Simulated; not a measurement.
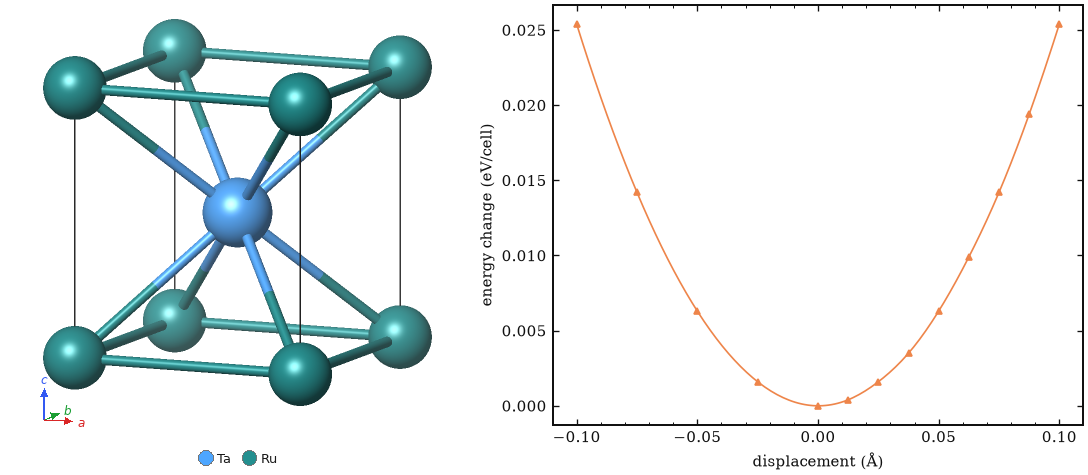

The plot gives the computed energy change against displacement for TaRu, space group P4/mmm (No. 123). The cell is drawn beside the plot.

Starting cell:
```xyz
2
Lattice="3.0530 0.0000 0.0000 0.0000 3.0530 0.0000 0.0000 0.0000 3.3890" Properties=species:S:1:pos:R:3 pbc="T T T"
Ta    1.5265    1.5265    1.6945
Ru    0.0000    0.0000    0.0000
```

Method: all atoms of one element of a crystal moved along a line, all else fixed, by plane-wave density functional theory with PAW datasets, free energies less that of the undisturbed cell; scalar-relativistic. Level: PBEsol, no spin polarisation.

wave cutoff 420 eV; k mesh 16×16×14; occupations Gaussian; smearing width 0.15 eV; k shift (0, 0, 0) (mesh steps); start as given; moved element Ta; direction (0.7071, −0.7071, 0) (Cartesian unit vector).

The points at displacement −0.075, −0.025, 0.05 and 0.1 follow from computed ones by symmetry.

### Where is the energy change lowest, and are there other minima?

The lowest computed point is at displacement 0.0000 Å (0.0000 eV/cell), and no other minimum shows.

### What does the calculation give for the harmonic force constant k (E = k x²/2 near the start)?

5.02 eV/Å².

Keep in mind: reference crystal is not relaxed.

The computed values:

```json
{"displacement (Å)": "-0.1000", "energy change (eV/cell)": "0.0254"}
{"displacement (Å)": "-0.0750", "energy change (eV/cell)": "0.0142"}
{"displacement (Å)": "-0.0500", "energy change (eV/cell)": "0.0063"}
{"displacement (Å)": "-0.0250", "energy change (eV/cell)": "0.0016"}
{"displacement (Å)": "0.0000", "energy change (eV/cell)": "0.0000"}
{"displacement (Å)": "0.0125", "energy change (eV/cell)": "0.0004"}
{"displacement (Å)": "0.0250", "energy change (eV/cell)": "0.0016"}
{"displacement (Å)": "0.0375", "energy change (eV/cell)": "0.0035"}
{"displacement (Å)": "0.0500", "energy change (eV/cell)": "0.0063"}
{"displacement (Å)": "0.0625", "energy change (eV/cell)": "0.0099"}
{"displacement (Å)": "0.0750", "energy change (eV/cell)": "0.0142"}
{"displacement (Å)": "0.0875", "energy change (eV/cell)": "0.0194"}
{"displacement (Å)": "0.1000", "energy change (eV/cell)": "0.0254"}
```

Run times: 9 of the runs behind this (PBEsol single point; inputs of 2 atoms) took 11 to 54 s of wall time each (median 50 s), on one thread of Arm Neoverse V2 or Intel Xeon at 2.5 GHz (Skylake/Cascade Lake). Launch command: `dft run input.yaml --threads 1 --pin off --max-ram 2560MiB --backend cpu --events-out ev --progress --plain --runs-dir out`. The hosts were shared with other jobs. The program was a development build.
